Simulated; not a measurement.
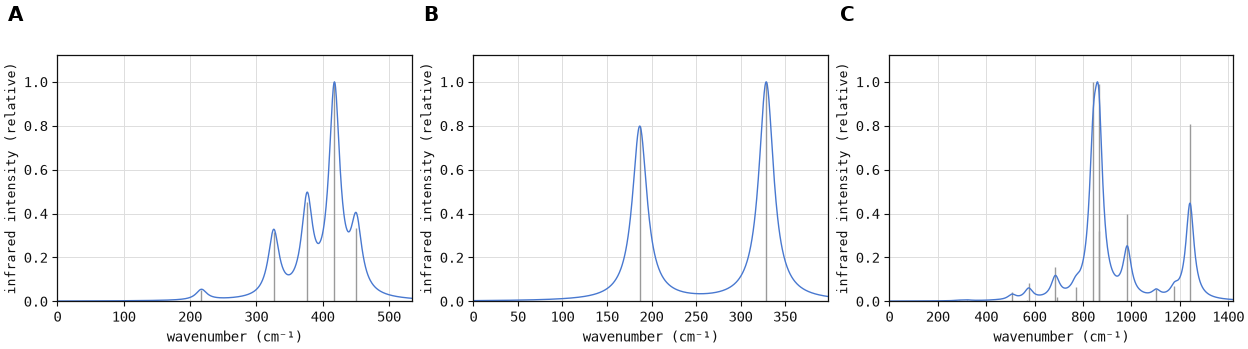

Each panel shows the infrared spectrum of the zone-centre phonons for one of these solids: B₂O₃, Cmc2_1 (No. 36), 7.5 Å³/atom; MgO₂, Pa-3 (No. 205), 9.5 Å³/atom; MgS, P6_3/mmc (No. 194), 21.0 Å³/atom.

Computed with an electronic-structure code: perturbation theory at the zone centre of a relaxed insulator, optical modes (intensities summed over a level), dielectric tensors and Born charges, a negative frequency is imaginary, spin-unpolarised plane waves. Level: PBEsol.

Which panel belongs to which solid?

Answer. A is MgO₂ (strongest line at 417.7, highest clear line at 450.8 cm⁻¹); B is MgS (strongest line at 328.9, highest clear line at 328.9 cm⁻¹); C is B₂O₃ (strongest line at 842.4, highest clear line at 1241.8 cm⁻¹).

For MgS, limits of the calculation: response not fully shown to be converged on the k mesh.

Timing: 3 timed runs behind this (PBEsol phonon) took 95 s to 2.1 min of wall time each, on 2 to 4 threads of Intel Xeon at 2.5 GHz (Skylake/Cascade Lake) or Intel Xeon at 2.7 GHz. The hosts were shared, and the program was a development build.
